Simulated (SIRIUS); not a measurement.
# Ta (Im-3m) in SIRIUS: convergence with smearing width

Aim: find how far smearing width must go before the results for Ta settle, at LDA. This setting moves, with any that are tied to it; all else stays.

Everything below comes from runs of SIRIUS 7.10.0. Logs are shortened: lines on timing, memory, paths and dates and some standing lists are left out, and cuts for length are marked. The log counts tension as positive stress, the text compression.

**1. The structure**

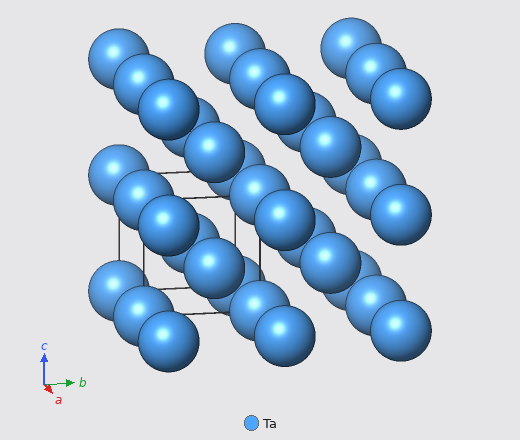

The structure, seen slightly off an axis (tantalum blue).

**2. With smearing width 0.4 eV**

File sirius.json:

```json
{
  "control": {
    "processing_unit": "cpu",
    "verbosity": 2,
    "num_bands_to_print": 13,
    "print_forces": true,
    "print_stress": true
  },
  "parameters": {
    "electronic_structure_method": "pseudopotential",
    "xc_functionals": ["XC_LDA_X", "XC_LDA_C_PW"],
    "gk_cutoff": 7.7,
    "pw_cutoff": 15.4,
    "ngridk": [11, 11, 11],
    "shiftk": [0, 0, 0],
    "smearing": "fermi_dirac",
    "smearing_width": 0.0146997289,
    "num_bands": 13,
    "num_mag_dims": 0,
    "num_dft_iter": 100,
    "energy_tol": 1e-08,
    "density_tol": 1e-06
  },
  "iterative_solver": {
    "type": "davidson",
    "min_tolerance": 1e-10
  },
  "mixer": {
    "type": "anderson",
    "beta": 0.7,
    "max_history": 8
  },
  "settings": {
    "tol_ne": 1e-10
  },
  "unit_cell": {
    "lattice_vectors": [
      [-3.120466955072, 3.120466955072, 3.120466955072],
      [3.120466955072, -3.120466955072, 3.120466955072],
      [3.120466955072, 3.120466955072, -3.120466955072]
    ],
    "atom_coordinate_units": "lattice",
    "atom_types": ["Ta"],
    "atom_files": {
      "Ta": "Ta.json"
    },
    "atoms": {
      "Ta": [
        [0.0, 0.0, 0.0]
      ]
    }
  }
}
```

Potentials or basis: PseudoDojo 0.4.1 LDA standard (scalar relativistic).

The run is started by

```bash
$ upf_to_json Ta.upf
$ OMP_NUM_THREADS=1 sirius.scf --input=sirius.json --output=out.json --task=0
```

Standard output:

```text
[info] SIRIUS version : 7.10.0
[info] number of MPI ranks           : 1
[info] MPI grid                      : 1 1
[info] maximum number of OMP threads : 1
[fft] FFT context for density and potential
[fft] =====================================
[fft]   comm size                             : 1
[fft]   plane wave cutoff                     : 15.4
[fft]   grid size                             : 30 30 30   total : 27000
[fft]   grid limits                           : -14 15   -14 15   -14 15
[fft]   number of G-vectors within the cutoff : 3710
[fft]   local number of G-vectors             : 3710
[fft]   number of G-shells                    : 217
[fft] FFT context for coarse grid
[fft] =====================================
[fft]   comm size                             : 1
[fft]   plane wave cutoff                     : 15.4
[fft]   grid size                             : 30 30 30   total : 27000
[fft]   grid limits                           : -14 15   -14 15   -14 15
[fft]   number of G-vectors within the cutoff : 3710
[fft]   local number of G-vectors             : 3710
[fft]   number of G-shells                    : 217
[unit cell] lattice vectors
[unit cell]   a1 :      -3.1204669551      3.1204669551      3.1204669551
[unit cell]   a2 :       3.1204669551     -3.1204669551      3.1204669551
[unit cell]   a3 :       3.1204669551      3.1204669551     -3.1204669551
[unit cell] reciprocal lattice vectors
[unit cell]   b1 :      -0.0000000000      1.0067700440      1.0067700440
[unit cell]   b2 :       1.0067700440     -0.0000000000      1.0067700440
[unit cell]   b3 :       1.0067700440      1.0067700440     -0.0000000000
[unit cell] unit cell volume :       121.53986649 [a.u.^3]
[unit cell] 1/sqrt(omega)    :         0.09070696
[unit cell] MT volume        :         0.00000000 ( 0.00%)
[unit cell] IT volume        :       121.53986649 (100.00%)
[unit cell] number of atom types : 1
[unit cell] type id : 0 symbol : Ta mt_radius :  14.310000 num_atoms : 1
[unit cell] total number of atoms : 1
[unit cell] number of symmetry classes : 1
[unit cell] number of PAW atoms : 0
[unit cell] atom id  type id  class id             position                      vector_field
[unit cell] ------------------------------------------------------------------------------------------
[unit cell]      0        0        0      0.00000   0.00000   0.00000      0.00000   0.00000   0.00000
[unit cell] atom id         position (Cartesian, a.u.)
[unit cell] ---------------------------------------------
[unit cell]      0       0.000000    0.000000    0.000000
[unit cell] class id : 0 atom id : 0
[unit cell] minimum bond length:     5.404807
[unit cell] total number of pseudo wave-functions: 10
[sym] space group number   : 229
[sym] international symbol : Im-3m
[sym] Hall symbol          : -I 4 2 3
[sym] space group transformation matrix :
[sym]  -0.5000  0.5000  0.5000
[sym]   0.5000 -0.5000  0.5000
[sym]   0.5000  0.5000 -0.5000
[sym] space group origin shift :
[sym]   0.0000  0.0000  0.0000
[sym] number of space group operations  : 48
[sym] number of magnetic group operations : 48
[sym] metric tensor error: 3.5527e-15
[sym] rotation matrix error: 5.3584e-17
[sym] symmetry operations
[... 258 lines left out ...]
[diagonalize] ik:    1   -1.800641   -0.551865   -0.549286   -0.548150    0.388703    0.681827    0.687516    0.703593    0.797319    0.810083    1.216084    1.227651    1.238394
[diagonalize] ik:    2   -1.799737   -0.561617   -0.552352   -0.548205    0.425048    0.661229    0.674100    0.742266    0.784491    0.812144    1.232263    1.291657    1.295711
[diagonalize] ik:    3   -1.798547   -0.573856   -0.556294   -0.548279    0.470277    0.637890    0.659604    0.791819    0.802683    0.819023    1.201378    1.255036    1.385710
[diagonalize] ik:    4   -1.797448   -0.584628   -0.559845   -0.548350    0.498678    0.619061    0.676308    0.805508    0.830715    0.876415    1.143121    1.164703    1.378033
[diagonalize] ...
[diagonalize] ik:   51   -1.794552   -0.581711   -0.576345   -0.567506    0.556940    0.566084    0.714933    0.808489    0.888327    1.017437    1.038366    1.114183    1.385637
[diagonalize] ik:   52   -1.794670   -0.577877   -0.573109   -0.573109    0.557428    0.559335    0.783844    0.783844    0.860166    0.867898    1.178767    1.178767    1.292720
[diagonalize] ik:   53   -1.794155   -0.580311   -0.575452   -0.573660    0.543319    0.548855    0.801528    0.802013    0.908155    0.943357    1.073861    1.103941    1.329376
[diagonalize] ik:   54   -1.793907   -0.578899   -0.578899   -0.574082    0.538420    0.538420    0.800710    0.881293    0.881293    1.025363    1.025363    1.029581    1.312549
[diagonalize] ik:   55   -1.793667   -0.578499   -0.577840   -0.577840    0.528889    0.530524    0.878411    0.878411    0.907900    0.959990    1.026796    1.026796    1.259585
[find] Charges and magnetic moments
[find] --------------------------------------------------------------------------------
[find] total charge          : 13.000000
[find] Energy
[find] --------------------------------------------------------------------------------
[find] valence_eval_sum               :      -4.04741075
[find] <rho|V^{XC}>                   :     -10.21793919
[find] <rho|E^{XC}>                   :     -14.69506931
[find] <mag|B^{XC}>                   :       0.00000000
[find] <rho|V^{H}>                    :      14.71080352
[find] one-electron contribution      :      -8.54027507 (Ha),     -17.08055015 (Ry)
[find] hartree contribution           :       7.35540176
[find] xc contribution                :     -14.69506931
[find] ewald contribution             :     -49.27391171
[find] PAW contribution               :       0.00000000
[find] smearing (-TS)                 :      -0.02029730
[find] SCF correction                 :      -0.00000000
[find] Total energy                   :     -65.15385434 (Ha),    -130.30770868 (Ry)
[find] Free energy (E-TS)             :     -65.17415165 (Ha),    -130.34830329 (Ry)
[find] band gap (eV)                  :       0.00000000
[find] Efermi                         :       0.67118522
[find] iteration : 11, RMS : 7.889835730758e-10, energy difference : 2.073647920042e-10
[find] Hartree energy of density residual : 6.150895832202e-17
[find] bands are converged : true
[find] iterative solver converged : true
[find] converged after 12 SCF iterations!
[find] Charges and magnetic moments
[find] --------------------------------------------------------------------------------
[find] total charge          : 13.000000
[find] Energy
[find] --------------------------------------------------------------------------------
[find] valence_eval_sum               :      -4.04741075
[find] <rho|V^{XC}>                   :     -10.21793919
[find] <rho|E^{XC}>                   :     -14.69506931
[find] <mag|B^{XC}>                   :       0.00000000
[find] <rho|V^{H}>                    :      14.71080352
[find] one-electron contribution      :      -8.54027507 (Ha),     -17.08055015 (Ry)
[find] hartree contribution           :       7.35540176
[find] xc contribution                :     -14.69506931
[find] ewald contribution             :     -49.27391171
[find] PAW contribution               :       0.00000000
[find] smearing (-TS)                 :      -0.02029730
[find] SCF correction                 :      -0.00000000
[find] Total energy                   :     -65.15385434 (Ha),    -130.30770868 (Ry)
[find] Free energy (E-TS)             :     -65.17415165 (Ha),    -130.34830329 (Ry)
[find] band gap (eV)                  :       0.00000000
[find] Efermi                         :       0.67118522
[ground_state] === stress tensor components [kbar] ===
[ground_state] === stress_kin ===
[ground_state] -27723.330302   -0.000000    0.000000
[ground_state]    -0.000000-27723.330302    0.000000
[ground_state]     0.000000    0.000000-27723.330302
[ground_state] === stress_har ===
[ground_state] -5935.044714   -0.000000    0.000000
[ground_state]    -0.000000-5935.044714    0.000000
[ground_state]     0.000000    0.000000-5935.044714
[ground_state] === stress_ewald ===
[ground_state] 39758.925326    0.000000   -0.000000
[ground_state]     0.00000039758.925326   -0.000000
[ground_state]    -0.000000   -0.00000039758.925326
[ground_state] === stress_vloc ===
[ground_state]  1673.530638    0.000000   -0.000000
[ground_state]     0.000000 1673.530638   -0.000000
[ground_state]    -0.000000   -0.000000 1673.530638
[ground_state] === stress_xc ===
[ground_state] -10837.735993   -0.000000    0.000000
[ground_state]    -0.000000-10837.735993    0.000000
[ground_state]     0.000000    0.000000-10837.735993
[ground_state] === stress_core ===
[ground_state] 18675.969206    0.000000   -0.000000
[ground_state]     0.00000018675.969206   -0.000000
[ground_state]    -0.000000   -0.00000018675.969206
[ground_state] === stress_nonloc ===
[ground_state] -15536.813701   -0.000000    0.000000
[ground_state]    -0.000000-15536.813701    0.000000
[ground_state]     0.000000    0.000000-15536.813701
[ground_state] === stress_us_nl ===
[ground_state] -15536.813701   -0.000000    0.000000
[ground_state]    -0.000000-15536.813701    0.000000
[ground_state]     0.000000    0.000000-15536.813701
[ground_state] === stress_total ===
[ground_state]    75.500460    0.000000   -0.000000
[ground_state]     0.000000   75.500460   -0.000000
[ground_state]    -0.000000   -0.000000   75.500460
[ground_state] ==== total Forces in Ha/bohr =====
[ground_state] atom:    0, force:       0.0000000      0.0000000      0.0000000
[ground_state] ==== ultrasoft contribution from Qij =====
[ground_state] atom:    0, force:       0.0000000      0.0000000      0.0000000
[ground_state] ==== non-local contribution from Beta-projector =====
[ground_state] atom:    0, force:       0.0000000      0.0000000      0.0000000
[ground_state] ==== contribution from local potential =====
[ground_state] atom:    0, force:       0.0000000      0.0000000      0.0000000
[ground_state] ==== contribution from core density =====
[ground_state] atom:    0, force:       0.0000000      0.0000000      0.0000000
[ground_state] ==== Ewald forces from ions =====
[ground_state] atom:    0, force:       0.0000000      0.0000000      0.0000000
[~DFT_ground_state] local op. applied: 18500
[~DFT_ground_state] evp. work count: 5494.03
[~DFT_ground_state] number of iterative solver steps: 1490
```

Run time: 17 s. Hardware: 1 thread of Arm Neoverse V1, shared host; peak memory 0.25 GiB.

Results:

```yaml
Free_energy: -1773.4790 eV
Pressure: -7.6 GPa
Band_gap_on_the_k_mesh: none (metal or under the smearing width)
```

**3. With smearing width 0.3 eV**

sirius.json: that of step 2 with these lines changed.

```diff
@@ -16,3 +16,3 @@
     "smearing": "fermi_dirac",
-    "smearing_width": 0.0146997289,
+    "smearing_width": 0.0110247967,
     "num_bands": 13,
```

Potentials or basis: PseudoDojo 0.4.1 LDA standard (scalar relativistic).

The run is started by

```bash
$ upf_to_json Ta.upf
$ OMP_NUM_THREADS=1 sirius.scf --input=sirius.json --output=out.json --task=0
```

Run time: 17 s. Hardware: 1 thread of Arm Neoverse V1, shared host; peak memory 0.25 GiB.

Results (log left out):

```
Free energy            : -1773.3542 eV
Pressure               : -8.7 GPa
Band gap on the k mesh : none (metal or under the smearing width)
```

**4. With smearing width 0.2 eV**

sirius.json: that of step 3 with these lines changed.

```diff
@@ -16,3 +16,3 @@
     "smearing": "fermi_dirac",
-    "smearing_width": 0.0110247967,
+    "smearing_width": 0.0073498644,
     "num_bands": 13,
```

The run is started by

```bash
$ upf_to_json Ta.upf
$ OMP_NUM_THREADS=1 sirius.scf --input=sirius.json --output=out.json --task=0
```

It took 17 s on 1 thread of Arm Neoverse V1, shared host; peak memory 0.25 GiB.

It converged, with:

```
Free energy            : -1773.2577 eV
Pressure               : -9.6 GPa
Band gap on the k mesh : none (metal or under the smearing width)
```

**5. With smearing width 0.136 eV**

sirius.json: that of step 4 with these lines changed.

```diff
@@ -16,3 +16,3 @@
     "smearing": "fermi_dirac",
-    "smearing_width": 0.0073498644,
+    "smearing_width": 0.0049979078,
     "num_bands": 13,
@@ -37,6 +37,7 @@
     "lattice_vectors": [
-      [-3.120466955072, 3.120466955072, 3.120466955072],
-      [3.120466955072, -3.120466955072, 3.120466955072],
-      [3.120466955072, 3.120466955072, -3.120466955072]
+      [-0.57735026919, 0.57735026919, 0.57735026919],
+      [0.57735026919, -0.57735026919, 0.57735026919],
+      [0.57735026919, 0.57735026919, -0.57735026919]
     ],
+    "lattice_vectors_scale": 5.4048073095,
     "atom_coordinate_units": "lattice",
```

The run is started by

```bash
$ upf_to_json Ta.upf
$ OMP_NUM_THREADS=1 sirius.scf --input=sirius.json --output=out.json --task=0
```

It took 17 s on 1 thread of Arm Neoverse V1, shared host; peak memory 0.25 GiB.

The run converged. Its results:

- Free energy: -1773.2135 eV
- Pressure: -10.1 GPa
- Band gap on the k mesh: none (metal or under the smearing width)

**6. With smearing width 0.1 eV**

sirius.json: that of step 5 with these lines changed.

```diff
@@ -16,3 +16,3 @@
     "smearing": "fermi_dirac",
-    "smearing_width": 0.0049979078,
+    "smearing_width": 0.0036749322,
     "num_bands": 13,
@@ -37,7 +37,6 @@
     "lattice_vectors": [
-      [-0.57735026919, 0.57735026919, 0.57735026919],
-      [0.57735026919, -0.57735026919, 0.57735026919],
-      [0.57735026919, 0.57735026919, -0.57735026919]
+      [-3.120466955072, 3.120466955072, 3.120466955072],
+      [3.120466955072, -3.120466955072, 3.120466955072],
+      [3.120466955072, 3.120466955072, -3.120466955072]
     ],
-    "lattice_vectors_scale": 5.4048073095,
     "atom_coordinate_units": "lattice",
```

Potentials or basis: PseudoDojo 0.4.1 LDA standard (scalar relativistic).

The run is started by

```bash
$ upf_to_json Ta.upf
$ OMP_NUM_THREADS=1 sirius.scf --input=sirius.json --output=out.json --task=0
```

It took 17 s on 1 thread of Arm Neoverse V1, shared host; peak memory 0.25 GiB.

Results (log left out):

- Free energy: -1773.1958 eV
- Pressure: -10.3 GPa
- Band gap on the k mesh: none (metal or under the smearing width)

**7. With smearing width 0.05 eV**

sirius.json: that of step 6 with these lines changed.

```diff
@@ -16,3 +16,3 @@
     "smearing": "fermi_dirac",
-    "smearing_width": 0.0036749322,
+    "smearing_width": 0.0018374661,
     "num_bands": 13,
@@ -37,6 +37,7 @@
     "lattice_vectors": [
-      [-3.120466955072, 3.120466955072, 3.120466955072],
-      [3.120466955072, -3.120466955072, 3.120466955072],
-      [3.120466955072, 3.120466955072, -3.120466955072]
+      [-0.57735026919, 0.57735026919, 0.57735026919],
+      [0.57735026919, -0.57735026919, 0.57735026919],
+      [0.57735026919, 0.57735026919, -0.57735026919]
     ],
+    "lattice_vectors_scale": 5.4048073095,
     "atom_coordinate_units": "lattice",
```

The run is started by

```bash
$ upf_to_json Ta.upf
$ OMP_NUM_THREADS=1 sirius.scf --input=sirius.json --output=out.json --task=0
```

Wall time 16 s (1 thread of Arm Neoverse V1, shared host); peak memory 0.25 GiB.

It converged, with:

- Free energy: -1773.1816 eV
- Pressure: -10.6 GPa
- Band gap on the k mesh: none (metal or under the smearing width)

**8. With smearing width 0.025 eV**

sirius.json: that of step 7 with these lines changed.

```diff
@@ -16,3 +16,3 @@
     "smearing": "fermi_dirac",
-    "smearing_width": 0.0018374661,
+    "smearing_width": 0.0009187331,
     "num_bands": 13,
```

The run is started by

```bash
$ upf_to_json Ta.upf
$ OMP_NUM_THREADS=1 sirius.scf --input=sirius.json --output=out.json --task=0
```

Run time: 17 s. Hardware: 1 thread of Arm Neoverse V1, shared host; peak memory 0.25 GiB.

Results (log left out):

- Free energy: -1773.1795 eV
- Pressure: -10.8 GPa
- Band gap on the k mesh: none (metal or under the smearing width)

**9. With smearing width 0.01 eV**

sirius.json: that of step 8 with these lines changed.

```diff
@@ -16,3 +16,3 @@
     "smearing": "fermi_dirac",
-    "smearing_width": 0.0009187331,
+    "smearing_width": 0.0003674932,
     "num_bands": 13,
@@ -37,7 +37,6 @@
     "lattice_vectors": [
-      [-0.57735026919, 0.57735026919, 0.57735026919],
-      [0.57735026919, -0.57735026919, 0.57735026919],
-      [0.57735026919, 0.57735026919, -0.57735026919]
+      [-3.120466955072, 3.120466955072, 3.120466955072],
+      [3.120466955072, -3.120466955072, 3.120466955072],
+      [3.120466955072, 3.120466955072, -3.120466955072]
     ],
-    "lattice_vectors_scale": 5.4048073095,
     "atom_coordinate_units": "lattice",
```

Potentials or basis: PseudoDojo 0.4.1 LDA standard (scalar relativistic).

The run is started by

```bash
$ upf_to_json Ta.upf
$ OMP_NUM_THREADS=1 sirius.scf --input=sirius.json --output=out.json --task=0
```

It took 17 s on 1 thread of Arm Neoverse V1, shared host; peak memory 0.25 GiB.

The run converged. Its results:

```
Free energy            : -1773.1793 eV
Pressure               : -10.8 GPa
Band gap on the k mesh : none (metal or under the smearing width)
```

**10. Result**

```
smearing width  energy less the tightest run, at zero smearing (meV/atom)  pressure (GPa)  SCF cycles  CPU time (s)  peak memory (GiB)
        0.4 eV                                                     -23.61           -7.55          12            17               0.25
        0.3 eV                                                      -8.03           -8.67          12            17               0.25
        0.2 eV                                                       2.24           -9.60          13            17               0.25
      0.136 eV                                                       4.42          -10.08          13            17               0.25
        0.1 eV                                                       3.93          -10.32          13            17               0.25
       0.05 eV                                                       1.35          -10.65          12            16               0.25
      0.025 eV                                                       0.07          -10.78          13            17               0.25
       0.01 eV                                                       0.00          -10.80          13            17               0.25
```

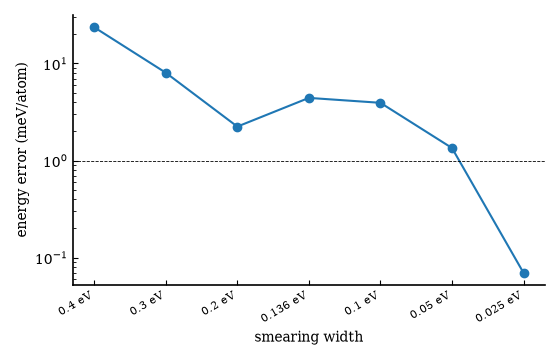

Size of the energy error against the tightest run, which is left out; errors under 0.01 meV/atom are drawn at 0.01, and the dashed line marks 1 meV/atom.

Against the tightest run, the energy stays within 1 meV/atom from 0.025 eV on; the pressure stays within 0.1 GPa from 0.025 eV on. Narrower smearing needs a denser k mesh, so at a fixed mesh the narrowest width isn't the most accurate. The tightest run that finished is the yardstick and may itself not be fully converged.
